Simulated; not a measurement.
Given this structure:

```
Co O
1.0
     3.05612    0.00000    0.00000
    -1.52806    2.64667    0.00000
     0.00000    0.00000    6.64421
Co O
3 3
Direct
  0.00000 0.00000 0.00000
  0.66667 0.33333 0.33333
  0.33333 0.66667 0.66667
  0.33333 0.66667 0.16667
  0.00000 0.00000 0.50000
  0.66667 0.33333 0.83333
```

### Summarise the structure in words.

Formula: CoO. The space group is R-3m (No. 166); the lattice is rhombohedral (trigonal R). In the cell are 3 Co, 3 O, which makes 3 formula units. About every Co there are six O in an octahedral arrangement at 2.08 Å. O is linked to six Co in an octahedral arrangement at 2.08 Å. The bonds build a three-dimensional framework.

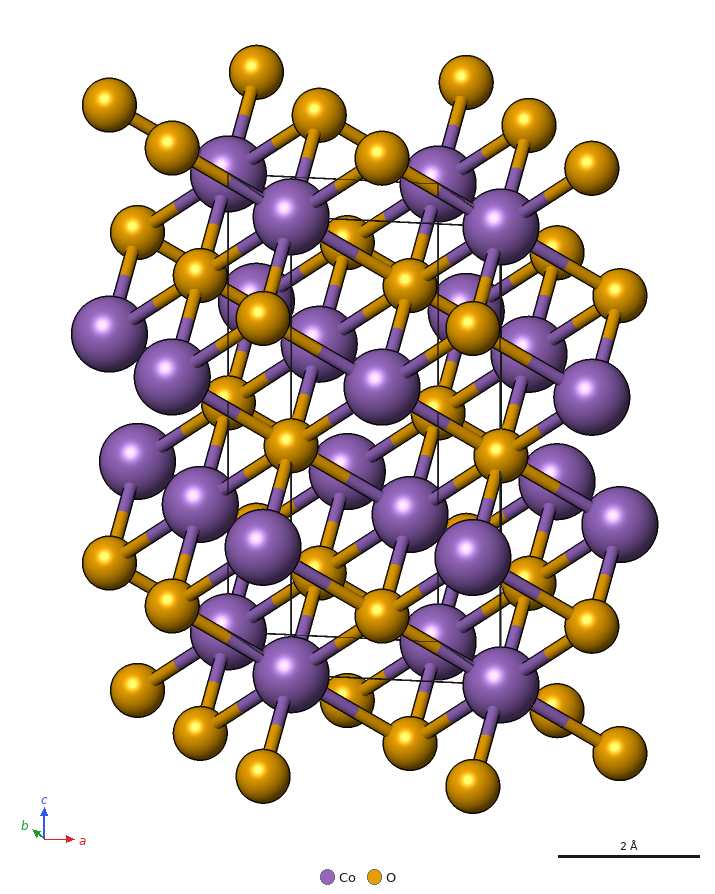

Ball-and-stick drawing of the structure, looking slightly off an axis. Lines trace the edges of the conventional unit cell. Atoms of adjacent cells appear where they bond to atoms in the box. Colours: cobalt purple, oxygen orange.

The structure comes from a structure listed in the Materials Project. The geometry was optimised with the program, DFT PBEsol, scalar-relativistic, plane waves, PAW.

Time and hardware: a run of the PBEsol cell relaxation behind this (2 atoms in its input) needed 2.5 min of wall time on one thread of Arm Neoverse V1, with a peak memory of 0.59 GiB. The host was shared, so the time is rough. The program was a development build.
